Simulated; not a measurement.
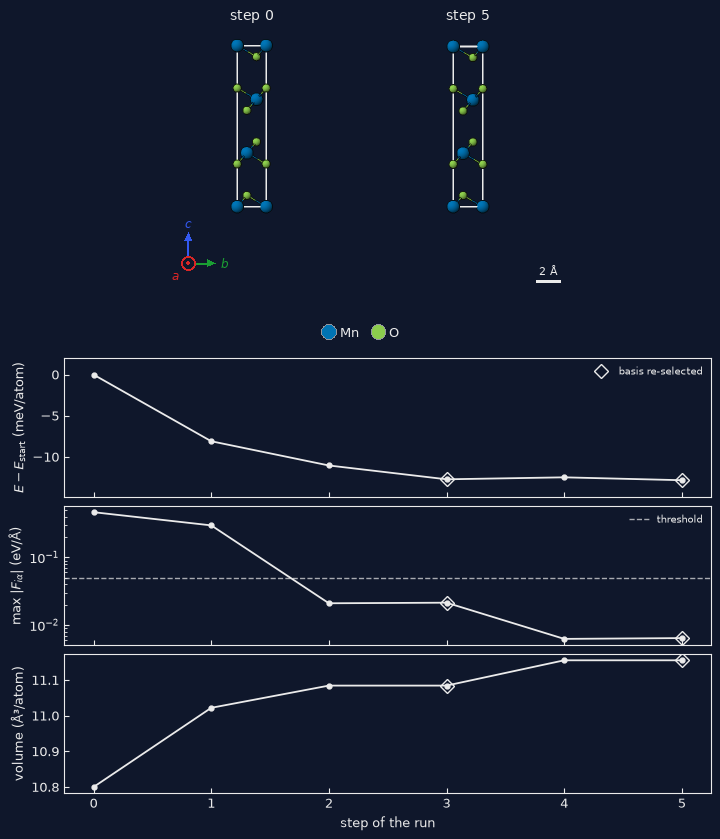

First and last geometry of a relaxation of a crystal of MnO$_{2}$ (set up in R-3m) (coarse preliminary run), with the history of the run. The picture is a ball-and-stick view of the conventional cell (3 times the calculation's cell), seen along the a axis. Lengths and directions refer to the drawn axes.

Theory: DFT PBE+U+D3(BJ), scalar-relativistic, plane waves, PAW. Set-up: plane-wave cutoff 420 eV; k-point mesh 12 × 12 × 12; occupations gaussian; smearing width 0.1 eV; U Mn 3.9 eV; collinear spin; cell and atoms relaxed; force threshold 0.05 eV/Å; at most 80 steps.

Q: What do the curves and the structures tell?

A: It converged. The largest moves relative to the cell, 0.007 Å, are those of O atoms. Mn stays in place. Cell: a = b 2.857 → 2.912 Å (+1.9 %), c 13.752 → 13.672 Å (−0.6 %). Volume +3.3 %. Some distances before and after: Mn–O 1.903 → 1.931 Å. The space group stays R-3m (No. 166). Over 3 accepted moves (5 points after the start) the energy falls by 12.8 meV per atom. The largest force component goes from 0.47 to 0.0064 eV/Å. The pressure goes from 8.09 to 0.08 GPa. At 2 points the geometry stayed and the basis and grid were re-selected for the new cell (energy shift of 1.7 meV per atom at most each time).

Run time: the PBE+U+D3(BJ) cell relaxation behind this (3 atoms in its input) took 2.2 min (wall time) on one thread of Arm Neoverse V1, with a peak memory of 0.52 GiB. Launch command: `dft run input.yaml --threads 1 --pin off --max-ram 2560MiB --backend cpu --events-out ev --progress --plain --runs-dir out`. The host was shared with other jobs. The program was a development build.
